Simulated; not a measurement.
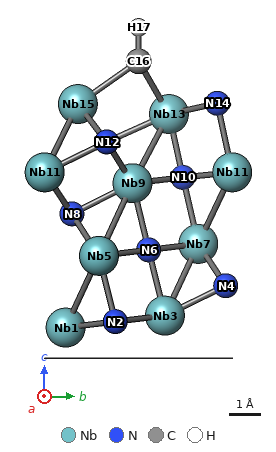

A slab of composition Nb₈HCN₇ (cut from the P6_3/mmc phase), before the constrained relaxation. The picture is a ball-and-stick view of the 2 × 1 repeat of the cell, outlined in the plane, without the vacuum (origin shifted), seen along the a axis.

Case: CH put at a hollow Nb-Nb-Nb site. The slab is the (1 0 1) face of NbN with CH on it. 7 atoms are held fixed.

Theory: DFT PBEsol, scalar-relativistic, plane waves, PAW.

The input:
```yaml
crystal:
  lattice:
    - [2.958275589, 0.0, 0.0]
    - [-1.4791377945, 6.0760123373, 0.0]
    - [0.0, 0.0, 27.4563714286]
  atoms:
    - { symbol: Nb, position: [0.162039063, 0.324078126, 0.309582059] }
    - { symbol: "N", position: [0.7944468756, 0.5888937512, 0.3166328349] }
    - { symbol: Nb, position: [0.4268546882, 0.8537093764, 0.3236836108] }
    - { symbol: "N", position: [0.5888937512, 0.1777875024, 0.3589374903] }
    - { symbol: Nb, position: [0.7509328142, 0.5018656285, 0.3941913697] }
    - { symbol: "N", position: [0.3833406268, 0.7666812537, 0.4012421456] }
    - { symbol: Nb, position: [0.0157484395, 0.0314968789, 0.4082929215] }
    - { symbol: "N", position: [0.1788453607, 0.3576618044, 0.4437440589] }
    - { symbol: Nb, position: [0.3405051899, 0.6807243543, 0.4798830846] }
    - { symbol: "N", position: [0.9748745981, 0.9493855031, 0.4867497114] }
    - { symbol: Nb, position: [0.6063635772, 0.2122295553, 0.4927017497] }
    - { symbol: "N", position: [0.7718398407, 0.54321832, 0.528629064] }
    - { symbol: Nb, position: [0.9379246172, 0.8752468666, 0.5615517511] }
    - { symbol: "N", position: [0.5664413115, 0.1329437432, 0.5742153101] }
    - { symbol: Nb, position: [0.1948841065, 0.3897266242, 0.573346876] }
    - { symbol: C, position: [0.3569111136, 0.7134067858, 0.6237484396] }
    - { symbol: H, position: [0.3569111136, 0.7134067858, 0.6638120002] }
basis:
  ecutwfc: 420
kpoints:
  mp_grid: { grid: [10, 5, 1] }
hamiltonian:
  xc: pbesol
scf:
  occupations: { method: gaussian, width: 0.1 }
output:
  forces: true
  eigenvalues: true
  write_density: true
  write_potential: true
  elf: true
  volumetric_format: npy
relax:
  adjacent_minimum: "off"
  f_tol: 0.03
  max_steps: 70
  constraints: [{ sites: [0, 1, 2, 3, 4, 5, 6] }]
efield:
  axis: 3
  dipole_correction: true
  ramp_width: 0.04
```

Run as
```bash
dft run input.yaml --threads 2 --pin off --max-ram 5120MiB --backend cpu --events-out ev --progress --plain --runs-dir out
```

> What does the optimiser find from here?

Over 7 accepted moves (8 points after the start) the energy falls by 1.434 eV per cell of the calculation. Largest force component left free by the constraints: 4.2 eV/Å at the start, 0.022 eV/Å at the end. 1 step only repeated the SCF at the same geometry. H17 moves most: 0.45 Å at 39° to the normal (−c side). Largest moves by element: H 0.45 Å, C 0.37 Å, Nb 0.19 Å, N 0.06 Å. The lattice vectors keep their values. Near-neighbour distances that change, for instance: Nb13–C16 2.464 → 2.147 Å, Nb15–C16 2.405 → 2.124 Å, N10–Nb13 2.103 → 2.287 Å, Nb11–Nb13 3.155 → 3.305 Å. Among the angles between lasting bonds that change: Nb15–C16–H17 125.1° → 110.0°, Nb13–C16–Nb13 73.8° → 87.1°, Nb13–C16–Nb15 85.9° → 98.2°.

Step by step:

```csv
step,"E − E(0), meV/atom","largest force component, eV/Å",note
0,0.00,4.2075,
1,-70.44,1.2052,
2,-80.63,1.0797,
3,-83.35,0.2085,
4,-83.95,0.1167,
5,-84.16,0.0720,
6,-84.30,0.1436,
7,-84.33,0.0218,
8,-84.33,0.0218,"same geometry, SCF repeated"
```

The end point in the same view:

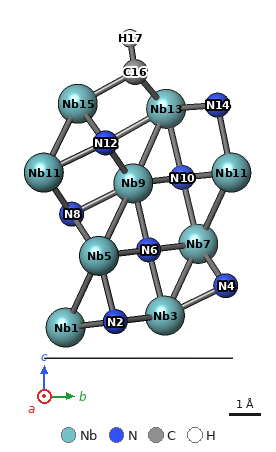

Limits of the set-up: the periodic images lie only 3.0 Å apart, so the values are limited by the cell's size.

Time and hardware: the PBEsol relaxation behind this (17 atoms in its input) took 7.5 min of wall time on 2 threads of Intel Xeon Platinum 8488C (Sapphire Rapids), with a peak memory of 1.4 GiB. The host was shared, and the program was a development build.
